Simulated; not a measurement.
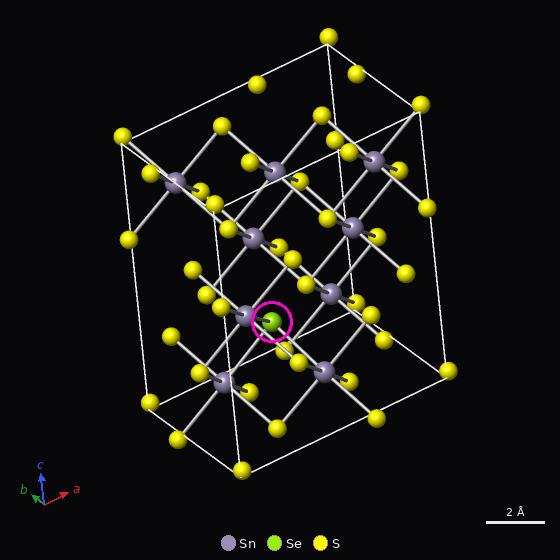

A ball-and-stick picture of a crystal structure, seen slightly off an axis. The wireframe shows the supercell. The host is SnS2, in a cell of 27 sites, and the cell is neutral. A ring marks the defect's site.

Describe the defect.

Answer. Selenium on a sulfur site (a substitutional impurity). It is bonded to three Sn in a trigonal pyramidal arrangement at about 2.7 Å.

The atoms were relaxed in the host's cell with the program, DFT PBE, scalar-relativistic, plane waves, PAW.

Time and hardware: the PBE relaxation behind this needed 2.6 min (wall time) on 4 threads of Intel Xeon at 2.5 GHz (Skylake/Cascade Lake). Shared machine; development build.
